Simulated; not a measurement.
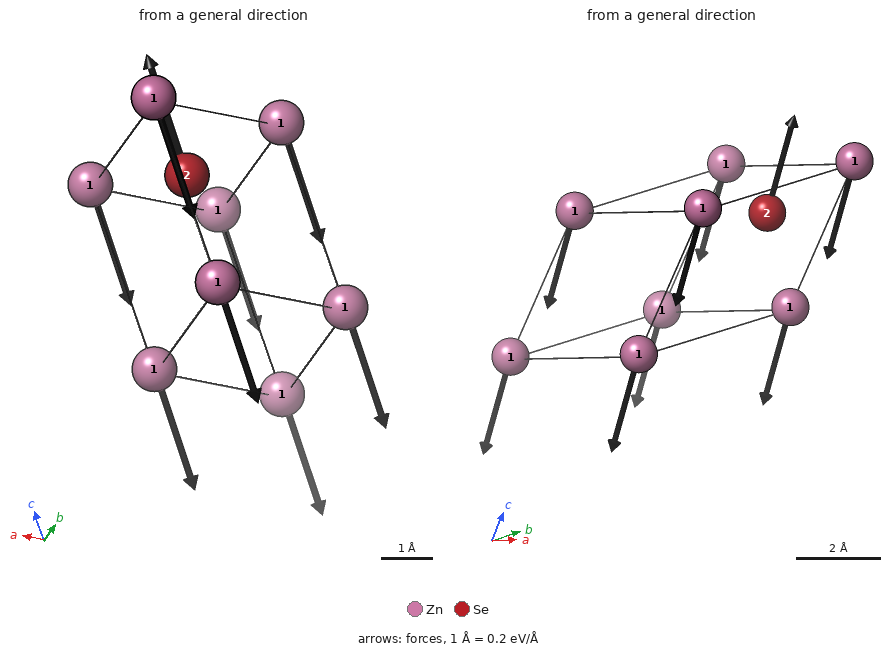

Crystal structure, spheres-only style, seen from two general directions. One simulation cell is framed, with atoms on its boundary repeated. The arrows are the computed forces on the atoms.

System: ZnSe. Computational set-up: DFT PBE, scalar-relativistic, plane waves, PAW, a 420 eV plane-wave basis, 8×8×8 k-mesh, Gaussian smearing of 0.05 eV, no spin polarisation.

### Is the structure at a minimum of the energy?

No. The atoms still feel forces of up to about 0.43 eV/Å, far above a usual threshold of 0.01 to 0.03 eV/Å.

### On which atom is the force largest?

Zn1 and Se2, about 0.43 eV/Å.

The starting point was a structure as deposited in the Crystallography Open Database. The cell was then strained or its atoms displaced on purpose. It went into a calculation with the program.

The PBE single point behind this (2 atoms in its input) took 3.2 s on one thread of AMD EPYC 9R45 (Zen 5), with a peak memory of 0.49 GiB. The host was shared, and the program was a development build.
